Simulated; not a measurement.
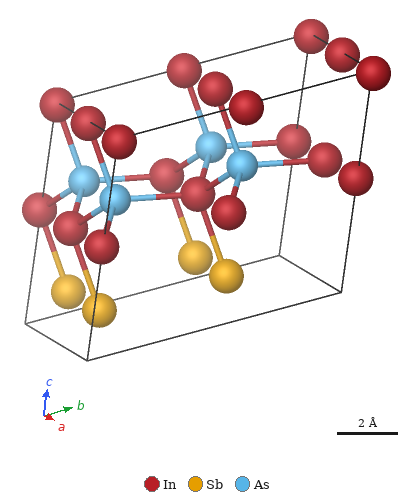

Starting frame of a dynamics run of a 16-atom cell of In2SbAs (set up in R3m). Style: ball-and-stick. Shown: the reduced simulation cell, slightly off an axis. Bonds to atoms that aren't drawn are left out. Lengths and directions refer to the drawn axes.

All numbers below come from DFT PBE, scalar-relativistic, plane waves, PAW.

The input:
```yaml
crystal:
  lattice:
    - [4.6823212606, -8.1100183208, 0.0]
    - [9.3646425213, 0.0, 0.0]
    - [4.6823212606, -2.7033394402, 7.6523615038]
  atoms:
    - { symbol: In, position: [0.5048551508, 0.0048551508, 0.9854345477] }
    - { symbol: In, position: [0.0048551508, 0.0048551508, 0.9854345477] }
    - { symbol: In, position: [0.5048551508, 0.5048551508, 0.9854345477] }
    - { symbol: In, position: [0.0048551508, 0.5048551508, 0.9854345477] }
    - { symbol: In, position: [0.9954014862, 0.4954014862, 0.5137955414] }
    - { symbol: In, position: [0.4954014862, 0.4954014862, 0.5137955414] }
    - { symbol: In, position: [0.9954014862, 0.9954014862, 0.5137955414] }
    - { symbol: In, position: [0.4954014862, 0.9954014862, 0.5137955414] }
    - { symbol: Sb, position: [0.1244827592, 0.6244827592, 0.1265517224] }
    - { symbol: Sb, position: [0.6244827592, 0.6244827592, 0.1265517224] }
    - { symbol: Sb, position: [0.1244827592, 0.1244827592, 0.1265517224] }
    - { symbol: Sb, position: [0.6244827592, 0.1244827592, 0.1265517224] }
    - { symbol: As, position: [0.6252606039, 0.1252606039, 0.6242181884] }
    - { symbol: As, position: [0.1252606039, 0.1252606039, 0.6242181884] }
    - { symbol: As, position: [0.6252606039, 0.6252606039, 0.6242181884] }
    - { symbol: As, position: [0.1252606039, 0.6252606039, 0.6242181884] }
basis:
  ecutwfc: 420
kpoints:
  mp_grid: { grid: [3, 3, 2], shift: [0.0, 0.0, 0.5] }
hamiltonian:
  xc: pbe
scf:
  occupations: { method: fermi_dirac, width: 0.1896 }
  lower_state_search: "off"
  convergence: { dr2_threshold: 1.0e-07 }
output:
  forces: true
  stress: true
md:
  timestep: 3.0
  n_steps: 33
  ensemble: nvt_langevin
  temperature: 2200.0
  initial_velocities: maxwell_boltzmann
  seed: 51932
  friction: 0.02
```

Command:
```bash
dft run input.yaml --threads 4 --pin off --max-ram 9216MiB --backend cpu --events-out ev --progress --plain --runs-dir out
```

Predict how the run goes.

Answer. The mean temperature in the second half is 1860 K (standard deviation 476 K). The potential energy still changes at the end, so equilibrium isn't shown. The potential energy in the second half lies on average 231 meV per atom above the first frame. The mean pressure there is −0.5 GPa. In the second half of the run the atoms are, in the root-mean-square, this far from where they began (common drift taken out): In 0.35 Å, Sb 0.34 Å, As 0.33 Å. The run lasts only 99 fs, too short to tell vibration from diffusion.

Along the run (each row but the first and the last is the mean over the interval that it begins):

```
time (fs)  potential energy (meV/atom)  T (K)  p (GPa)
      0.0                          0.0   2062     -2.3
      9.0                         21.7   2057     -2.1
     18.0                         55.2   2049     -1.8
     27.0                         96.6   2295     -1.3
     36.0                        145.1   2111     -0.9
     45.0                        197.4   2015     -0.5
     54.0                        242.3   1856     -0.2
     63.0                        268.2   1633     -0.1
     72.0                        257.1   1274     -0.4
     81.0                        226.5   1823     -0.6
     90.0                        187.9   2222     -0.9
     99.0                        160.2   3249     -0.9
```

The paths of the atoms:

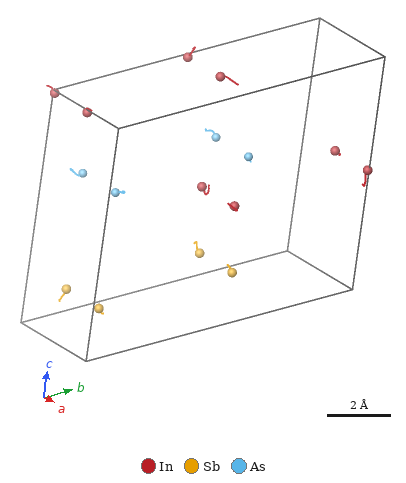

The run took 19 min on 4 threads of Intel(R) Xeon(R) Processor @ 2.50GHz (Skylake/Cascade Lake), on a shared host, peak memory 2.4 GiB.
